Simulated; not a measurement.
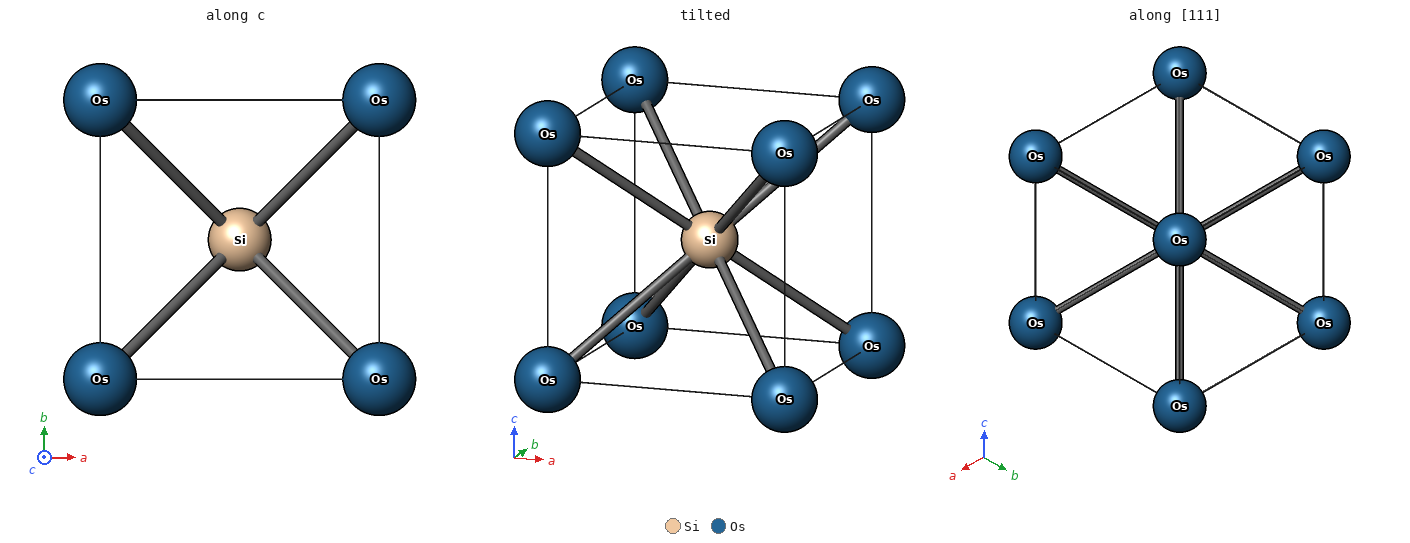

Structure drawing (ball-and-stick), viewed along the c axis, slightly off an axis and along [111]. Thin lines show the conventional unit cell, with boundary atoms drawn in all their periodic places.

Connected in the drawing: Os–Si up to 3.21 Å (cut-off distances).

What is the chemical formula?

Answer. SiOs. The cell holds 1 Si, 1 Os, counting shared atoms by their share.

State the lattice type.

Answer. Primitive cubic.

State the space group and its number.

Answer. Pm-3m (No. 221), with Si on 1b and Os on 1a.

Structure type?

Answer. Caesium chloride (CsCl, B2) type.

How is Si coordinated?

Answer. Each Si has eight Os in a cubic arrangement.

Is the bonded network molecular, chain-like, layered or three-dimensional?

Answer. The bonds build a three-dimensional framework.

The model was built from a structure listed in the Materials Project. Earlier steps of the study may have refined or changed the cell and positions. It went into a calculation with the program.

The r2SCAN single point behind this (2 atoms in its input) took 6.2 s on one thread (processor not recorded). Launch command: `dft run input.yaml --threads 1 --pin off --max-ram 1228MiB --backend cpu --events-out ev --progress --plain --runs-dir out`. The program was a development build.
